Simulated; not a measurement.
Structure data:

```xyz
8
Lattice="5.3470 -0.0267 -0.0267 -0.0267 5.3470 -0.0267 -0.0267 -0.0267 5.3470" Properties=species:S:1:pos:R:3 pbc="T T T"
F     2.6735   -0.0134   -0.0134
F    -0.0134    2.6735   -0.0134
F    -0.0134   -0.0134    2.6735
K     0.0000    0.0000    0.0000
F     2.6468    2.6468    2.6468
K     2.6601    2.6601   -0.0267
K     2.6334    5.3203    2.6334
K     5.3203    2.6334    2.6334
```

**What crystal do these data define?**

Formula: KF. Strictly the space group is R-3m (No. 166, within 0.01 Å). It is a distorted form of a face-centred cubic structure, space group Fm-3m (No. 225) within 0.25 Å: rock salt (NaCl type). With Z = 4, the cell contains 4 K, 4 F. The polyhedra are KF6 octahedra; they share corners and edges. Around each F lie six K in an octahedral arrangement at 2.67 Å. K is surrounded by six F in an octahedral arrangement at 2.67 Å. The bonds build a three-dimensional framework.

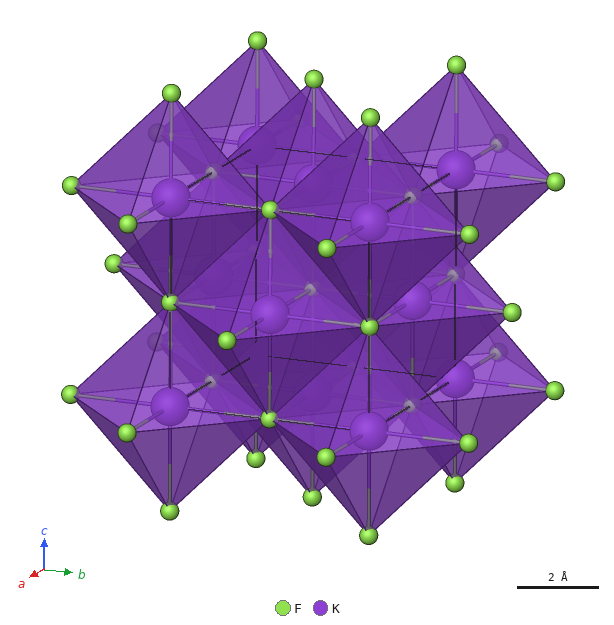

Drawn in the polyhedral manner and seen slightly off an axis. Lines trace the edges of the drawn cell (a repeat of the simulation cell). A few atoms beyond the faces are included. Colours: potassium purple, fluorine green.

Provenance: a structure as deposited in the Crystallography Open Database. The cell was then strained or its atoms displaced on purpose. It was run through an electronic-structure code as a DFT input.

The run behind this (2 atoms in its input) took 10 s of wall time on one thread of Arm Neoverse V2, with a peak memory of 0.32 GiB. Launch command: `dft run input.yaml --threads 1 --pin off --max-ram 3072MiB --backend cpu --events-out ev --progress --plain --runs-dir out`. The host was shared, and the program was a development build.
